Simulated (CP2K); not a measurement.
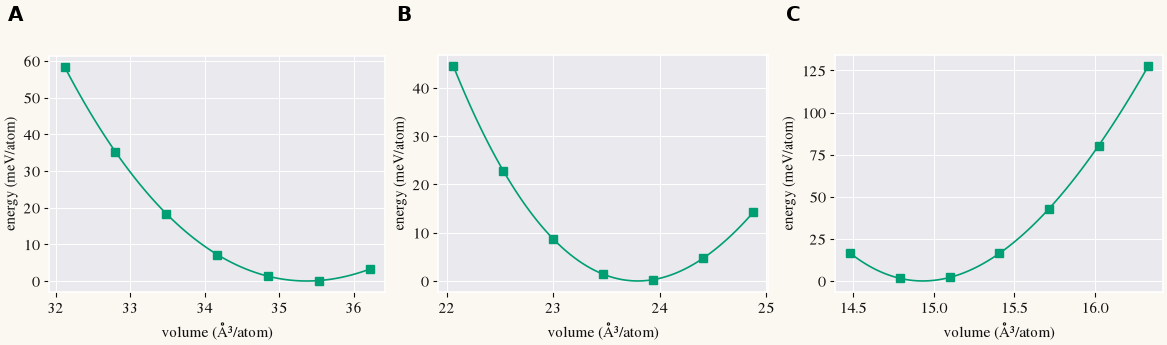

Each panel shows the energy against volume for one of these solids: LaSb, Fm-3m (No. 225); Re, Fm-3m (No. 225); TaSe₂, P-3m1 (No. 164).

Method: DFT in Gaussian orbitals with a plane-wave density, no spin polarisation; energies at scaled volumes of the given cell, shape and fractions fixed, counted from the fit's minimum, third-order Birch-Murnaghan fit (CP2K 2026.2). Level: PBE.

Match the panels to the solids.

Answer. A is LaSb (energy from 0.13 meV/atom to 58.43 meV/atom, V0 35.37 Å³/atom, B0 53.4 GPa); B is TaSe₂ (energy from 0.27 meV/atom to 44.54 meV/atom, V0 23.79 Å³/atom, B0 99.4 GPa); C is Re (energy from 2 meV/atom to 128 meV/atom, V0 14.93 Å³/atom, B0 368 GPa).

For TaSe₂, limits of the calculation: shape and atomic fractions are frozen while scaling, which makes layered, chain and framework solids too stiff.

Run times: 3 timed runs behind this (PBE equation of state) took 4.4 to 13 min of wall time each, on one thread of Arm Neoverse V1. The hosts were shared, so the times are rough.
